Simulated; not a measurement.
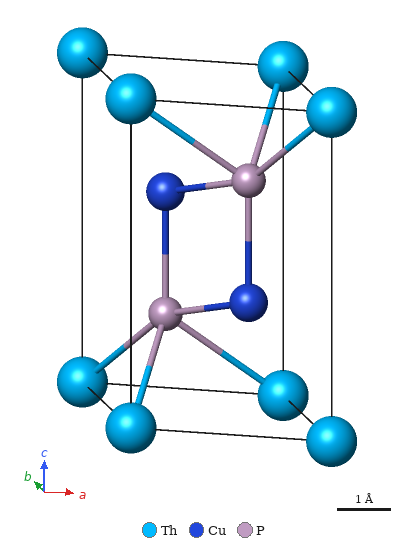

We look at a ball-and-stick model of the crystal slightly off an axis. The conventional unit cell is outlined; an atom on or near a face, edge or corner is repeated at each equivalent position. Cell: a = 4.02 Å, b = 4.02 Å, c = 6.49 Å, α = 90.00°, β = 90.00°, γ = 120.00°.

The structure comes from a structure as deposited in the Crystallography Open Database. Earlier steps of the study may have refined or changed the cell and positions. It was the input of a calculation with the program.

### Describe the crystal.

Composition: ThCu2P2. Space group: P-3m1 (No. 164). Lattice: primitive hexagonal. Structure type: CaAl₂Si₂ type. In the cell are 1 Th, 2 Cu, 2 P, which makes 1 formula unit. Th sits among six P in an octahedral arrangement at about 2.9 Å. Cu is coordinated by four P in a distorted tetrahedral arrangement at about 2.4 Å. P bonds to four Cu and three Th (about 2.4 Å to Cu, 2.9 Å to Th). The bonds build a three-dimensional framework.

Computational set-up: unnamed code, DFT PBE, scalar-relativistic, plane waves, PAW, a basis cut at 420 eV, 8×8×6 k-mesh, Gaussian smearing of 0.05 eV, no spin polarisation.

### What does the calculation say: metal or gapped?

A semiconductor at this level, with a gap of 0.12 eV, indirect.

### How charged are the atoms, by the Bader scheme?

Th +1.86 e; Cu +0.21 e; P -1.13 e.

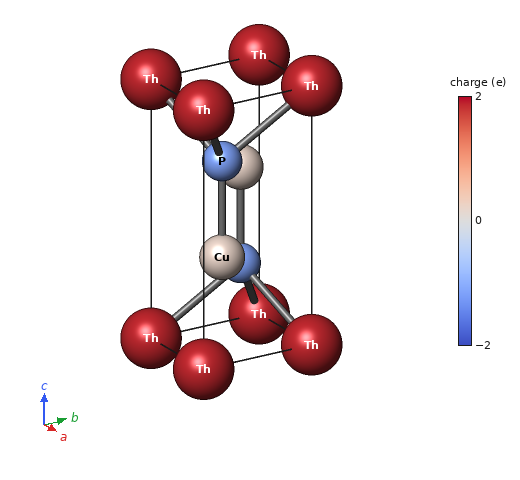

The atoms coloured by those charges. The run's cell of 5 atoms is drawn.

### Is the structure in equilibrium?

Yes. The largest force is 0.01 eV/Å. The pressure is 0.0 GPa, close to zero.

Timing: a run of the PBE single point behind this (5 atoms in its input) took 21 s of wall time on 4 threads of Arm Neoverse V2. Command: `dft run input.yaml --threads 4 --pin off --max-ram 6144MiB --backend cpu --events-out ev --progress --plain --runs-dir out`. The host was shared, so the time is rough. The program was a development build.
